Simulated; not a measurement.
# Single-point calculation of Zr$_{12}$HBrN$_{12}$ (part 2 of 2)

The same run, continued: Zr$_{12}$HBrN$_{12}$ (slab, 26 atoms in the cell); DFT PBE+D3(BJ), scalar-relativistic, plane waves, PAW, no spin polarisation; cutoff 420 eV, 4×4×1 k-mesh, Gaussian smearing of 0.1 eV. The structure derives from an entry of the Crystallography Open Database. It belongs to a series of runs on one base structure; here: the whole at its places in the relaxed adsorbed structure.

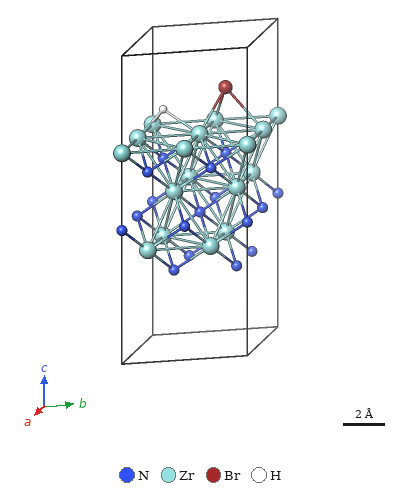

Figure 1. The structure (ball-and-stick view of the cell of the calculation, with the vacuum cut short, seen slightly off an axis). An atom can appear more than once, as a periodic image.

## Output, continued
```
  k-point 0: bands = ["-47.9450", "-47.8521", "-47.8275", "-47.8035", "-47.7685", "-47.7119", "-47.6571", "-47.5917", "-46.6416", "-46.5441", "-46.5434", "-46.5430", "-26.6640", "-26.6414", "-26.6258", "-26.5333", "-26.3712", "-26.3071", "-26.2913", "-25.9910", "-25.9768", "-25.9759", "-25.8781", "-25.8706", "-25.8686", "-25.8474", "-25.8120", "-25.7851", "-25.7308", "-25.6620", "-25.6567", "-25.6083", "-25.5578", "-25.5436", "-25.3935", "-25.3906", "-25.1914", "-25.1905", "-25.1886", "-24.8110", "-24.6385", "-24.6373", "-24.6366", "-24.5227", "-24.5218", "-24.5218", "-24.3398", "-24.3391", "-15.1967", "-14.1652", "-13.8339", "-13.8090", "-13.8052", "-12.9826", "-12.8068", "-12.7918", "-12.7823", "-10.1266", "-9.7530", "-9.7500", "-9.7466", "-5.5458", "-5.4375", "-5.3744", "-5.3425", "-4.0619", "-3.8967", "-3.8513", "-3.8031", "-3.7675", "-3.7320", "-3.7086", "-3.6676", "-3.6573", "-3.6507", "-3.6071", "-3.5200", "-3.3349", "-3.2768", "-3.1162", "-2.7725", "-2.6716", "-2.5890", "-2.2928", "-2.2532", "-2.2475", "-2.2312", "-2.1270", "-2.1264", "-1.3209", "-1.2272", "-0.9938", "0.1166", "0.1193", "0.1323", "0.2808", "0.8066", "0.8248", "0.8870", "1.1835", "1.1956", "1.2282", "1.3116", "1.3127", "1.3137", "1.5128", "1.8049", "1.9036", "1.9144", "2.1725", "2.2200", "2.2241", "2.7092", "2.8201", "3.3510", "3.3882", "3.6909", "3.9028", "4.0918", "4.1007", "4.3173", "4.4205", "4.4570", "4.5944", "4.6206", "4.6770", "4.7383", "4.7483", "4.9036", "4.9127", "5.1206", "5.2103"]
  k-point 1: bands = ["-47.9296", "-47.8617", "-47.8273", "-47.8100", "-47.7590", "-47.7180", "-47.6576", "-47.5948", "-46.6274", "-46.5580", "-46.5437", "-46.5433", "-26.5792", "-26.5702", "-26.5253", "-26.4863", "-26.3165", "-26.2688", "-26.2647", "-26.0137", "-25.9942", "-25.9663", "-25.9461", "-25.9394", "-25.8930", "-25.8395", "-25.7928", "-25.7760", "-25.7483", "-25.7100", "-25.6913", "-25.6738", "-25.6115", "-25.5306", "-25.4996", "-25.4155", "-25.1252", "-25.1247", "-25.0762", "-24.7842", "-24.6622", "-24.6396", "-24.6391", "-24.5966", "-24.5962", "-24.4960", "-24.4744", "-24.3669", "-15.1832", "-14.0013", "-13.7440", "-13.7140", "-13.7026", "-13.0118", "-12.9013", "-12.8564", "-12.8534", "-10.1116", "-9.8506", "-9.7839", "-9.7829", "-5.2820", "-5.1674", "-5.0901", "-5.0625", "-4.1618", "-4.1454", "-3.9678", "-3.9315", "-3.7749", "-3.7586", "-3.6460", "-3.6186", "-3.5641", "-3.5028", "-3.3863", "-3.3457", "-3.2897", "-3.2212", "-3.0442", "-2.7817", "-2.7620", "-2.7030", "-2.6901", "-2.6577", "-2.5411", "-2.2827", "-2.2133", "-2.1899", "-0.9954", "-0.7491", "-0.6743", "0.0132", "0.0907", "0.1049", "0.1580", "0.7087", "0.7435", "0.8264", "0.9267", "1.0872", "1.1720", "1.2679", "1.3399", "1.3439", "1.3781", "1.5484", "1.9343", "2.1155", "2.1650", "2.3161", "2.3904", "2.8805", "3.0129", "3.2919", "3.4736", "3.5811", "3.7104", "3.9978", "4.0493", "4.1635", "4.2197", "4.2916", "4.4439", "4.5519", "4.5970", "4.6756", "4.6930", "4.7900", "4.8300", "4.9136", "4.9757"]
  k-point 2: bands = ["-47.8947", "-47.8921", "-47.8271", "-47.8153", "-47.7411", "-47.7324", "-47.6581", "-47.5979", "-46.5931", "-46.5927", "-46.5437", "-46.5433", "-26.4718", "-26.4700", "-26.4111", "-26.3851", "-26.2379", "-26.2312", "-26.1729", "-26.1688", "-26.1103", "-26.0958", "-25.9206", "-25.9105", "-25.8461", "-25.8221", "-25.8061", "-25.7947", "-25.7676", "-25.7603", "-25.7412", "-25.7211", "-25.6915", "-25.6378", "-25.4805", "-25.4657", "-25.0317", "-25.0312", "-24.7903", "-24.7898", "-24.7187", "-24.7179", "-24.7081", "-24.7079", "-24.6327", "-24.6320", "-24.4321", "-24.4318", "-15.1710", "-13.7293", "-13.7121", "-13.5843", "-13.5752", "-13.0551", "-13.0494", "-12.9479", "-12.9421", "-10.0222", "-10.0213", "-9.8162", "-9.8153", "-4.8890", "-4.7653", "-4.7007", "-4.6741", "-4.3468", "-4.2691", "-4.0865", "-3.9875", "-3.7755", "-3.7591", "-3.6310", "-3.5407", "-3.5180", "-3.4769", "-3.4232", "-3.3727", "-3.2866", "-3.2123", "-3.1999", "-2.9908", "-2.9582", "-2.8514", "-2.7802", "-2.7615", "-2.5581", "-2.3155", "-2.2909", "-2.2525", "-0.4895", "-0.4886", "-0.4799", "-0.4527", "0.1828", "0.2007", "0.5690", "0.6419", "0.6658", "0.6994", "0.9096", "1.0485", "1.1658", "1.1743", "1.1845", "1.1869", "1.2184", "1.2419", "1.9246", "2.0817", "2.2511", "2.5391", "2.8140", "2.9137", "2.9332", "3.0184", "3.0809", "3.1987", "3.6005", "3.6608", "3.6987", "3.9464", "3.9761", "4.2025", "4.4051", "4.4726", "4.5804", "4.7161", "4.7875", "4.9640", "5.0401", "5.1210", "5.2537"]
  k-point 6: bands = ["-47.9074", "-47.8649", "-47.8522", "-47.8044", "-47.7525", "-47.7119", "-47.6708", "-47.5945", "-46.5934", "-46.5924", "-46.5440", "-46.5431", "-26.4998", "-26.4467", "-26.4018", "-26.3916", "-26.2731", "-26.2202", "-26.1761", "-26.1553", "-26.1073", "-26.0948", "-25.9388", "-25.8714", "-25.8449", "-25.8395", "-25.7964", "-25.7874", "-25.7585", "-25.7430", "-25.7428", "-25.6884", "-25.6876", "-25.6613", "-25.5682", "-25.4261", "-25.0322", "-25.0298", "-24.7913", "-24.7897", "-24.7201", "-24.7163", "-24.7085", "-24.7082", "-24.6328", "-24.6320", "-24.4321", "-24.4309", "-15.1697", "-13.7283", "-13.7136", "-13.5850", "-13.5759", "-13.0632", "-13.0360", "-12.9631", "-12.9317", "-10.0253", "-10.0181", "-9.8195", "-9.8121", "-4.9039", "-4.7004", "-4.6897", "-4.6203", "-4.2776", "-4.2236", "-4.1634", "-4.0971", "-3.7894", "-3.7196", "-3.6351", "-3.5121", "-3.4805", "-3.4795", "-3.4325", "-3.4172", "-3.2869", "-3.2265", "-3.2045", "-3.0088", "-2.9537", "-2.8926", "-2.7722", "-2.7174", "-2.6547", "-2.3502", "-2.3126", "-2.2961", "-0.5069", "-0.4917", "-0.4869", "-0.4555", "0.1610", "0.1958", "0.6205", "0.6513", "0.6760", "0.6847", "0.9944", "1.0861", "1.1529", "1.1775", "1.1824", "1.1870", "1.1907", "1.2935", "1.9054", "2.1190", "2.2615", "2.6358", "2.7787", "2.8842", "3.0021", "3.0261", "3.0754", "3.1987", "3.5932", "3.7134", "3.7521", "3.8763", "4.0128", "4.2235", "4.3174", "4.5018", "4.5413", "4.6684", "4.8623", "4.9499", "5.0786", "5.1668", "5.2641"]
```

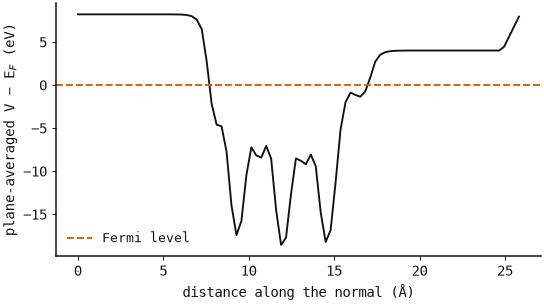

Figure 2. Plane average of the electrostatic potential energy of an electron across the cell, from the Fermi level. The vacuum level lies 4.02 eV above the Fermi level on the upper side and 8.21 eV on the lower.

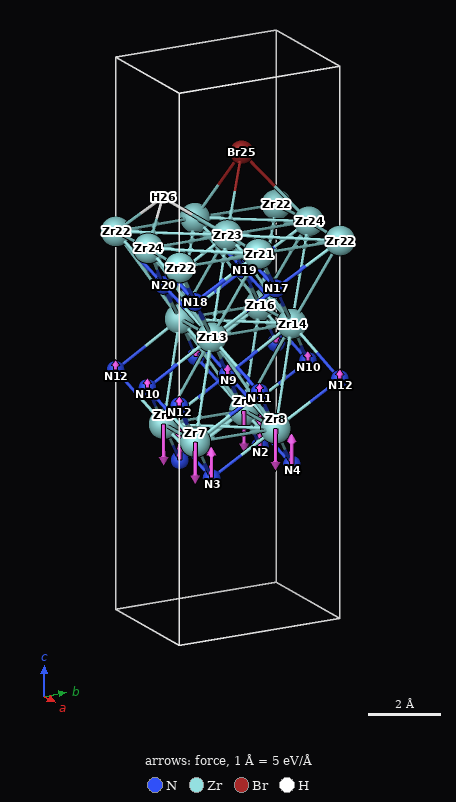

Figure 3. Forces on the atoms as pink arrows (ball-and-stick view of the cell of the calculation, with the vacuum cut short, seen slightly off an axis; atoms are numbered from 1 in the order of the input); the smallest are left out. The largest act on Zr7, Zr8 (6.17 eV/Å); Zr5, Zr6 (6.11 eV/Å); N3 (4.65 eV/Å); N1, N2, N4 (4.62 eV/Å). The geometry is not a stationary point of this energy.

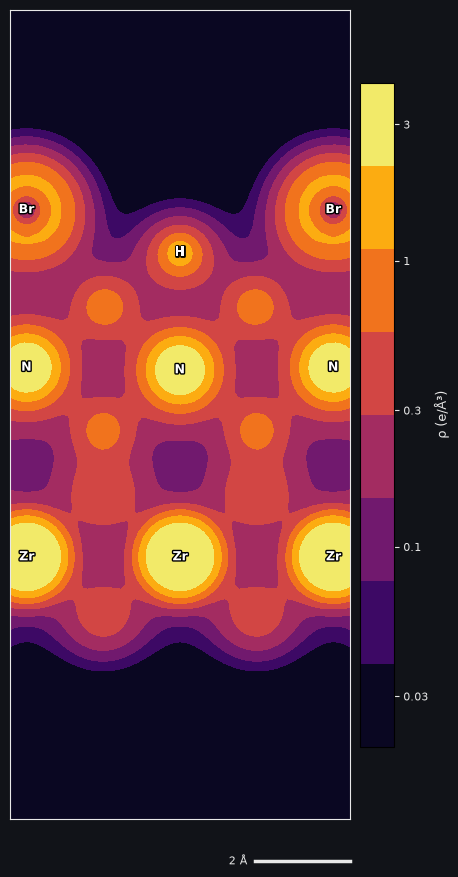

Figure 4. Valence pseudo-density on the (100) plane of the calculation cell, a cut from vacuum to vacuum. Zr–Zr (3.22 Å): ρ is about 0.18 e/Å³ halfway. The density dies away to nearly zero in the vacuum. In a PAW calculation such maps are meaningful between the atoms, not at the nuclei.

## Key numbers

```csv
quantity,value
outcome,converged
electrons treated,212
free energy,−57647.4053 eV
"work function, top face",4.02 eV
"work function, bottom face",8.21 eV
Fermi energy,1.410 eV
gap on the k-point mesh,none (metallic)
work function (upper face),4.02 eV
largest force (length of the vector),6.166 eV/Å
wall time,29 s (CPU time 1.9 min)
peak memory,2.6 GiB
```

Hardware used: 4 threads of Intel Xeon Platinum 8259CL (Skylake/Cascade Lake). The host was shared with other jobs. The program was a development build.
